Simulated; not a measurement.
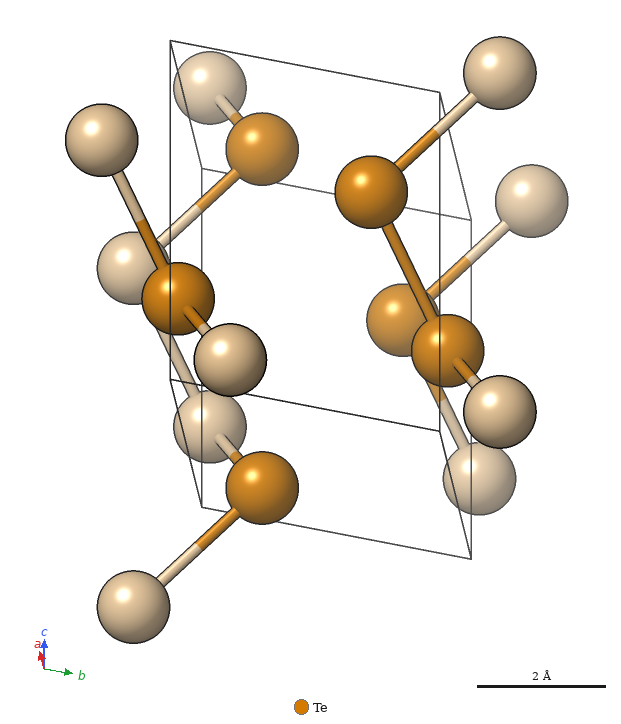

A ball-and-stick rendering, viewed from a general direction. One conventional unit cell is outlined, and atoms on its boundary appear in each equivalent place. Bonds that leave the box are completed with the atoms at their other ends, in fainter colours.

Te, space group P3_121 (No. 152), a = 4.62 Å, b = 4.62 Å, c = 5.91 Å, α = 90.00°, β = 90.00°, γ = 120.00°.

Run with DFT r2SCAN, scalar-relativistic, plane waves, PAW and these settings: plane waves up to 500 eV, the zone sampled with 9×9×6 points, Gaussian smearing of 0.02 eV, no spin polarisation.

### Is the electronic structure metallic or gapped?

A semiconductor at this level, with a gap of 0.59 eV on the k-mesh (the true edges may lie between mesh points, so the gap can be somewhat smaller).

Origin of the cell: a structure as deposited in the Crystallography Open Database. The final geometry of a relaxation with the program, DFT r2SCAN, scalar-relativistic, plane waves, PAW is shown.

Run time: the r2SCAN cell relaxation behind this (3 atoms in its input) took 11 min of wall time on one thread (processor not recorded). The program was a development build.
